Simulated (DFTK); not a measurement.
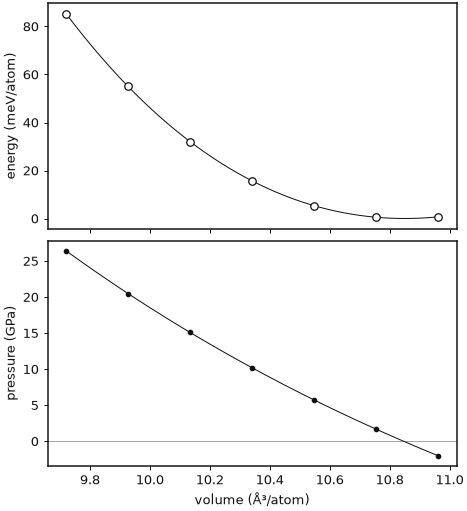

The picture above shows the energy and pressure against volume for SiC, space group P6_3mc (No. 186).

Structure:
```xyz
4
Lattice="3.0760 0.0000 0.0000 -1.5380 2.6639 0.0000 0.0000 0.0000 5.0480" Properties=species:S:1:pos:R:3 pbc="T T T"
Si    1.5380    0.8880    2.5240
Si    0.0000    1.7759    0.0000
C     1.5380    0.8880    4.4675
C     0.0000    1.7759    1.9435
```

Calculation (DFTK 0.8.2): plane-wave DFT, no spin polarisation; energies at scaled volumes of the given cell, shape and fractions fixed, counted from the fit's minimum, third-order Birch-Murnaghan fit. Level: BLYP.

- k mesh: 6×6×3
- occupations: Fermi–Dirac
- smearing width: 0.05 eV
- potentials: dojo.nc.sr.pbe.v0_4_1.standard
- wave cutoff: 1116 eV

The numbers behind the figure:

```json
{"volume (Å³/atom)": "9.72", "energy (meV/atom)": "85.37", "pressure (GPa)": "26.41"}
{"volume (Å³/atom)": "9.93", "energy (meV/atom)": "55.06", "pressure (GPa)": "20.48"}
{"volume (Å³/atom)": "10.13", "energy (meV/atom)": "32.05", "pressure (GPa)": "15.09"}
{"volume (Å³/atom)": "10.34", "energy (meV/atom)": "15.68", "pressure (GPa)": "10.19"}
{"volume (Å³/atom)": "10.55", "energy (meV/atom)": "5.36", "pressure (GPa)": "5.73"}
{"volume (Å³/atom)": "10.75", "energy (meV/atom)": "0.52", "pressure (GPa)": "1.68"}
{"volume (Å³/atom)": "10.96", "energy (meV/atom)": "0.68", "pressure (GPa)": "-2.01"}
```

Caveats: the atomic fractions, and in a volume scan the shape, are frozen while scaling, which makes layered, chain and framework solids too stiff.

Time and hardware: the BLYP equation of state behind this (4 atoms in its input) took 8.4 min on one thread of Intel Xeon Platinum 8488C (Sapphire Rapids). Command: `julia --threads=1 run.jl`. The host was shared with other jobs.
